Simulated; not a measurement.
Ag₂PdO₂ (5 atoms in the cell), run with an electronic-structure code.

```
crystal:
  lattice:
    - [-1.52186576, 2.2841330858, 5.1271995878]
    - [1.52186576, -2.2841330858, 5.1271995878]
    - [1.52186576, 2.2841330858, -5.1271995878]
  atoms:
    - { symbol: Ag, position: [0.3600801689, 0.3600801689, 0.0] }
    - { symbol: Ag, position: [0.6399198311, 0.6399198311, 0.0] }
    - { symbol: Pd, position: [0.0, 0.0, 0.0] }
    - { symbol: O, position: [0.8646256586, 0.3646256586, 0.5] }
    - { symbol: O, position: [0.1353743414, 0.6353743414, 0.5] }
basis:
  ecutwfc: 420
kpoints:
  mp_grid: { grid: [14, 14, 14] }
hamiltonian:
  xc: pbe
  hubbard: { sites: [{ species: Ag, l: d, u_eff: 40.0 }] }
scf:
  occupations: { method: gaussian, width: 0.1 }
  max_iter: 60
output:
  forces: true
  eigenvalues: true
  stress: true
```

Run as:
```bash
dft run input.yaml --threads 1 --pin off --max-ram 2560MiB --backend cpu --events-out ev --progress --plain --runs-dir out
```

> Will this run converge, and how?

Converged, in 12 iterations. The residual falls at every step. The input holds a fault (an enormous or negative U). The SCF closed all the same, which doesn't make the results meaningful for the real system.

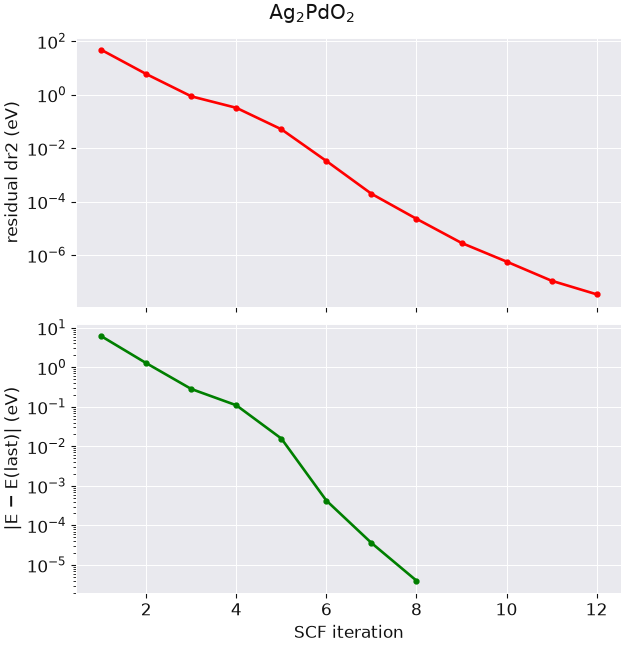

SCF iterations of a calculation: density residual dr2, distance of the Harris–Foulkes energy from its last value. Energy differences below 3 × 10⁻⁶ eV aren't drawn.

Timing: the run behind this (5 atoms in its input) needed 98 s of wall time on one thread of Arm Neoverse V1, with a peak memory of 1.7 GiB. The host was shared, so the time is rough. The program was a development build.
